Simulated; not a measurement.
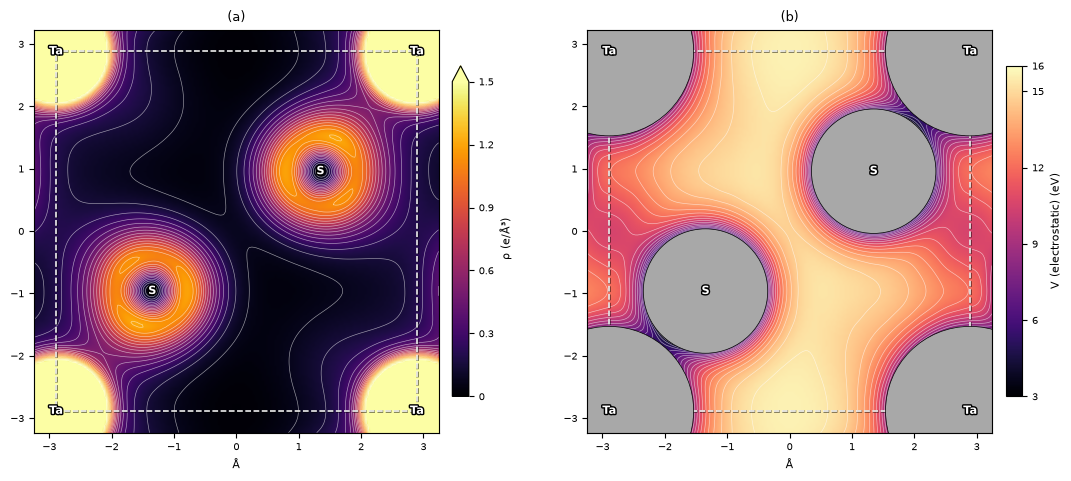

TaS2. (a) valence electron density; (b) electrostatic potential energy of an electron on the (110) plane of the conventional cell. Grey discs cover the atomic cores in the potential map.

Space group P-3m1; computed without spin polarisation.

Theory: DFT PBE+D3(BJ), scalar-relativistic, plane waves, PAW.

The density is the valence pseudo-density of a PAW calculation; it isn't the true density close to the nuclei.

What does the map show?

Answer. Atoms in the plane: Ta and S.
Ta–S (2.47 Å): ρ is about 0.53 e/Å³ halfway.
Between the atoms the lowest density in this plane is 0.02 e/Å³.
Outside the cores the potential energy rises away from the atoms and is highest about 2.3 Å from the nearest atoms; its zero is arbitrary.

Time and hardware: the PBE+D3(BJ) cell relaxation behind this (3 atoms in its input) took 10 s of wall time on 2 threads of Intel Xeon 6975P-C (Granite Rapids), with a peak memory of 0.52 GiB. The host was shared, so the time is rough. The program was a development build.
